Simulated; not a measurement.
The structure in question:

```yaml
crystal:
  lattice:
    - [7.73580, 0.00000, 0.00000]
    - [0.00000, 7.73580, 0.00000]
    - [0.00000, 0.00000, 3.57971]
  atoms:
    - { symbol: Pd, position: [0.37170, 0.87170, 0.00000] }
    - { symbol: Pd, position: [0.12830, 0.37170, 0.00000] }
    - { symbol: Pd, position: [0.62830, 0.12830, 0.00000] }
    - { symbol: Pd, position: [0.87170, 0.62830, 0.00000] }
    - { symbol: Lu, position: [0.16840, 0.66840, 0.50000] }
    - { symbol: Lu, position: [0.33160, 0.16840, 0.50000] }
    - { symbol: Lu, position: [0.83160, 0.33160, 0.50000] }
    - { symbol: Lu, position: [0.66840, 0.83160, 0.50000] }
    - { symbol: Pb, position: [0.00000, 0.00000, 0.00000] }
    - { symbol: Pb, position: [0.50000, 0.50000, 0.00000] }
```

**Say what kind of structure these coordinates give.**

The formula is Lu$_{2}$Pd$_{2}$Pb. The atoms follow space group P4/mbm (No. 127); the Bravais lattice is primitive tetragonal. The cell comprises 2 formula units: 4 Lu, 4 Pd, 2 Pb. The Pd atoms are each bonded to six Lu, two Pb and one Pd (2.85 to 2.93 Å to Lu, 3.04 Å to Pb, 2.81 Å to Pd). Lu bonds to six Pd and four Pb (2.85 to 2.93 Å to Pd, 3.39 Å to Pb). The neighbours of Pb are eight Lu and four Pd (3.39 Å to Lu, 3.04 Å to Pd). The bonds build a three-dimensional framework.

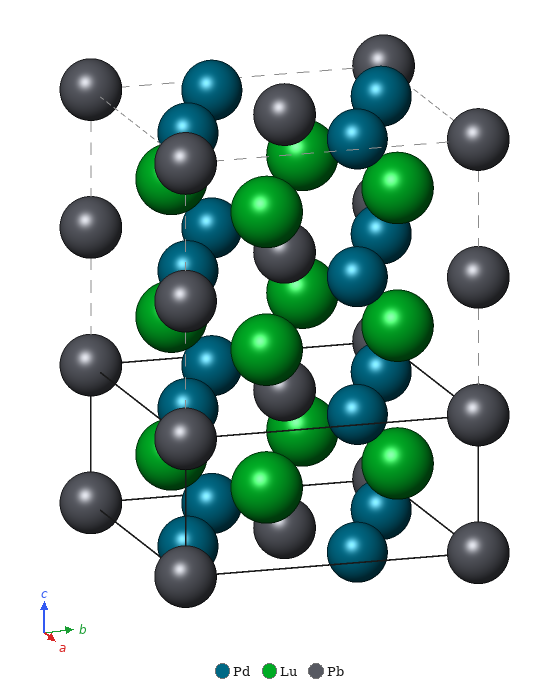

The structure above is drawn in spheres-only style and viewed slightly off an axis. 1×1×3 cells are drawn; the solid outline is the conventional unit cell. Colours: lutetium green, palladium blue, lead dark grey.

The model is a structure as deposited in the Crystallography Open Database, scaled to 101.7 % of the listed volume; its atoms and cell weren't optimised. A calculation with the program used it as input.

The run behind this (10 atoms in its input) took 5.3 min of wall time on one thread (processor not recorded). The program was a development build.
